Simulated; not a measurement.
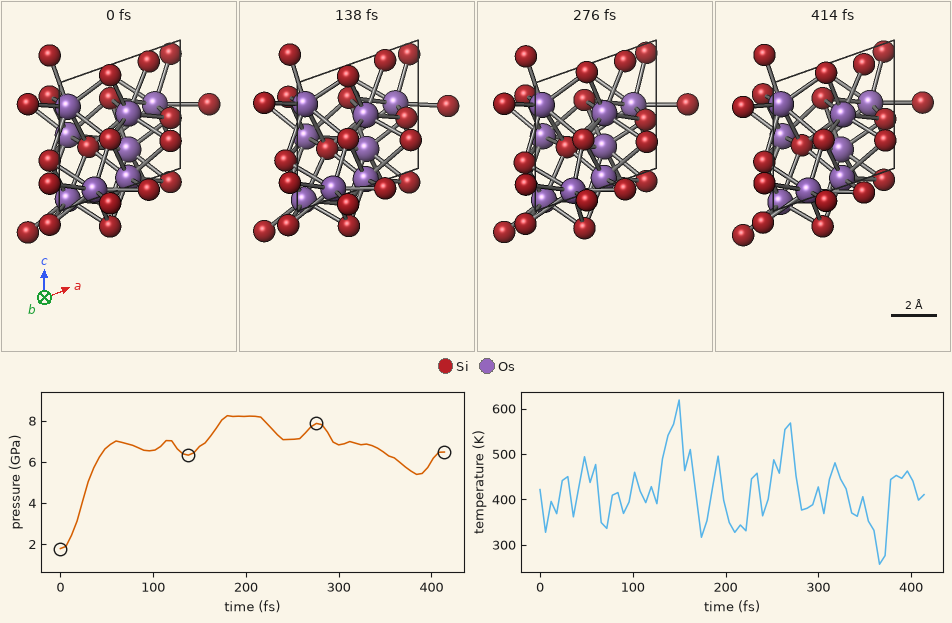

Molecular dynamics of a 16-atom cell of SiOs (set up in P2_13), 414 fs long. Frames and the history of the run. The picture is a ball-and-stick view of the reduced simulation cell, seen along the b axis. Bonds to atoms that aren't drawn are left out. Lengths and directions refer to the drawn axes.

Method: DFT PBE, scalar-relativistic, plane waves, PAW. Set-up: plane-wave cutoff 420 eV; k-point mesh 2 × 2 × 2; Fermi-Dirac smearing 0.0388 eV; volume 1.01 times that of the reference cell; Langevin thermostat (NVT); set temperature 450 K; time step 6 fs; friction 0.02 per fs.

What do the frames and curves show?

Answer. Root-mean-square distances from the starting positions over the second half, with the common drift of all atoms taken out: Os 0.12 Å, Si 0.11 Å. That is small against the typical shortest distance between atoms in the first frame, about 2.5 Å: the atoms vibrate about their sites and the arrangement holds. The mean temperature in the second half is 410 K (standard deviation 66 K). The potential energy in the second half lies on average 30.1 meV per atom above the first frame. The mean pressure there is 6.8 GPa. The time step of 6 fs is long for the fastest vibrations here (lightest element silicon).

The PBE dynamics run behind this (16 atoms in its input) needed 91 s of wall time on 4 threads (processor not recorded). The command was `dft run input.yaml --threads 4 --pin off --max-ram 5120MiB --backend cpu --events-out ev --progress --plain --runs-dir out`. The program was a development build.
